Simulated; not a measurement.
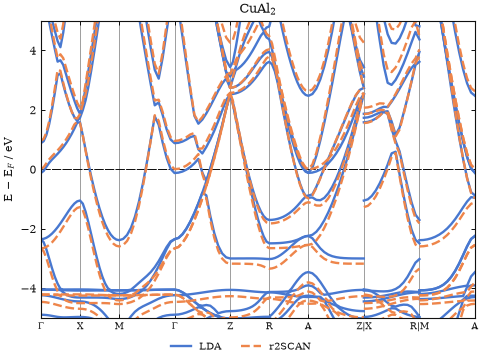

Band structures of CuAl2, space group P4/mmm (No. 123), 3 atoms in the cell (a = 4.105 Å, c = 2.891 Å (tetragonal axes)), by two methods on the same cell. Each is counted from its own Fermi level.

Question: How do the methods compare?

Answer: Both give a metal. Levels within 1 eV of the Fermi level in either run differ by 0.11 eV on average and by 0.22 eV at most (between M and A). Filled levels 1 to 5 eV under it lie 0.21 eV higher on average in LDA than in r2SCAN.

Settings. LDA: built-in PAW, no spin polarisation, no spin-orbit coupling, 4×4×5 k mesh, 420 eV cutoff, Fermi-Dirac smearing of 0.05 eV. r2SCAN: built-in PAW, no spin polarisation, no spin-orbit coupling, 4×4×5 k mesh, 500 eV cutoff, Fermi-Dirac smearing of 0.05 eV.

The cell is at −2 GPa in r2SCAN and −5 GPa in LDA. The k mesh is coarse, so the values aren't converged. The PAW data sets were made with another functional. The cell comes from a database of computed structures, and whether it is the stable form of this composition wasn't checked.

Wall times with 3 atoms in the input: LDA band structure, 4.3 s; r2SCAN band structure, 7.3 s. They ran on 2 threads of Intel Xeon at 2.5 GHz (Skylake/Cascade Lake). This isn't a like-for-like benchmark. The hosts were shared with other jobs. The program was a development build.
